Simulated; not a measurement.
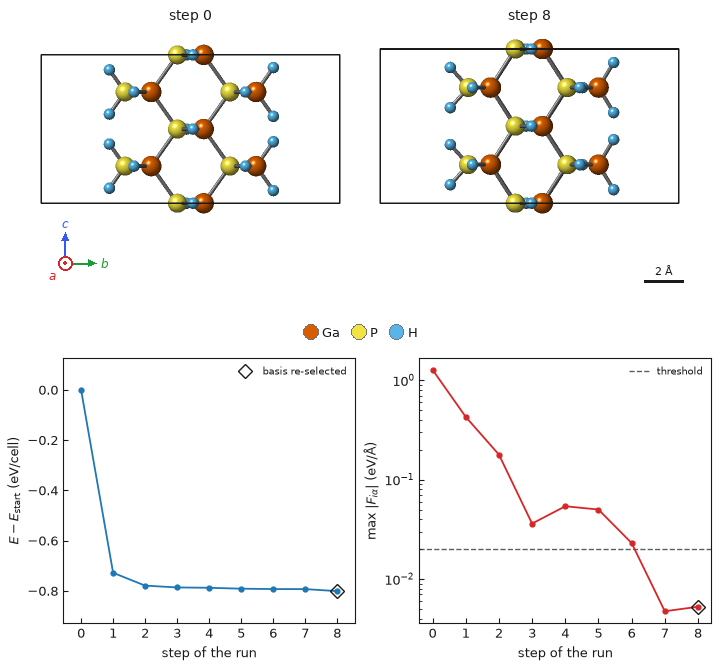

First and last geometry of a relaxation of a wire of composition GaPH2, with the history of the run. Style: ball-and-stick. Shown: the 2 repeat of the cell, with the vacuum cut short, along the a axis.

Case: wire along [1 1 0], 10 atoms a period, capped with H.

The calculation used DFT PBE, scalar-relativistic, plane waves, PAW.

The input:
```yaml
crystal:
  lattice:
    - [17.4, 0.0, 0.0]
    - [0.0, 17.9, 0.0]
    - [0.0, 0.0, 3.8926748904]
  atoms:
    - { symbol: Ga, position: [0.5559292369, 0.5360241862, 0.0] }
    - { symbol: P, position: [0.5559292369, 0.6129106893, 0.5] }
    - { symbol: P, position: [0.5559292369, 0.3053646768, 0.5] }
    - { symbol: Ga, position: [0.4440707631, 0.6897971924, 0.5] }
    - { symbol: Ga, position: [0.4440707631, 0.3822511799, 0.5] }
    - { symbol: P, position: [0.6677877108, 0.4591376831, 0.0] }
    - { symbol: Ga, position: [0.6677877108, 0.3822511799, 0.5] }
    - { symbol: P, position: [0.4440707631, 0.4591376831, 0.0] }
    - { symbol: Ga, position: [0.3322122892, 0.5360241862, 0.0] }
    - { symbol: P, position: [0.3322122892, 0.6129106893, 0.5] }
    - { symbol: H, position: [0.6225628659, 0.6587116604, 0.5] }
    - { symbol: H, position: [0.5559292369, 0.2595637057, 0.2021520734] }
    - { symbol: H, position: [0.5559292369, 0.2595637057, 0.7978479266] }
    - { symbol: H, position: [0.4440707631, 0.7404362943, 0.8293107357] }
    - { symbol: H, position: [0.4440707631, 0.7404362943, 0.1706892643] }
    - { symbol: H, position: [0.3703983704, 0.3316120781, 0.5] }
    - { symbol: H, position: [0.7344213398, 0.5049386541, 0.0] }
    - { symbol: H, position: [0.7414601034, 0.3316120781, 0.5] }
    - { symbol: H, position: [0.2585398966, 0.4853850844, 0.0] }
    - { symbol: H, position: [0.2655786602, 0.6587116604, 0.5] }
basis:
  ecutwfc: 420
kpoints:
  mp_grid: { grid: [1, 1, 9] }
hamiltonian:
  xc: pbe
scf:
  occupations: { method: gaussian, width: 0.05 }
output:
  forces: true
  stress: true
  eigenvalues: true
  populations: true
  write_density: true
  write_potential: true
  elf: true
  volumetric_format: npy
relax:
  adjacent_minimum: "off"
  f_tol: 0.02
  max_steps: 45
  cell: { fix: [a, b, alpha, beta, gamma], stress_tol: 0.03 }
```

Command:
```bash
dft run input.yaml --threads 4 --pin off --max-ram 11264MiB --backend cpu --events-out ev --progress --plain --runs-dir out
```

> Read the history and describe the run.

It converged. After 7 accepted moves (8 points after the start) the energy has fallen by 0.801 eV per cell of the calculation. Largest force component: 1.3 eV/Å at the start, 0.0053 eV/Å at the end. At 1 point the geometry stayed and the basis and grid were re-selected for the new cell (energy shift of 8.2 meV per cell of the calculation at most each time). The largest move relative to the structure's centre is that of H11, 0.25 Å. By element the largest moves are H 0.25 Å, P 0.23 Å, Ga 0.20 Å. Along the periodic axis the drawn cell goes c 7.785 → 8.096 Å (+4.0 %). Some distances before and after: P3–Ga5 2.384 → 2.459 Å, P2–Ga4 2.384 → 2.447 Å, Ga9–P10 2.384 → 2.422 Å, Ga4–H14 1.570 → 1.535 Å. Bond angles that change, for instance: P2–Ga4–P10 109.5° → 94.8°, H12–P3–H13 109.5° → 96.0°, Ga5–P3–Ga7 109.5° → 122.6°.

```
step  E − E(0), meV/atom  largest force component, eV/Å                      note
   0                0.00                         1.2723                          
   1              -36.38                         0.4277                          
   2              -38.93                         0.1786                          
   3              -39.30                         0.0361                          
   4              -39.36                         0.0540                          
   5              -39.54                         0.0500                          
   6              -39.62                         0.0230                          
   7              -39.62                         0.0047                          
   8              -40.03                         0.0053  same geometry, new basis
```

Cost: the PBE cell relaxation behind this (20 atoms in its input) took 2.4 min on 4 threads of Arm Neoverse V2, with a peak memory of 2.1 GiB. The host was shared, so the time is rough. The program was a development build.
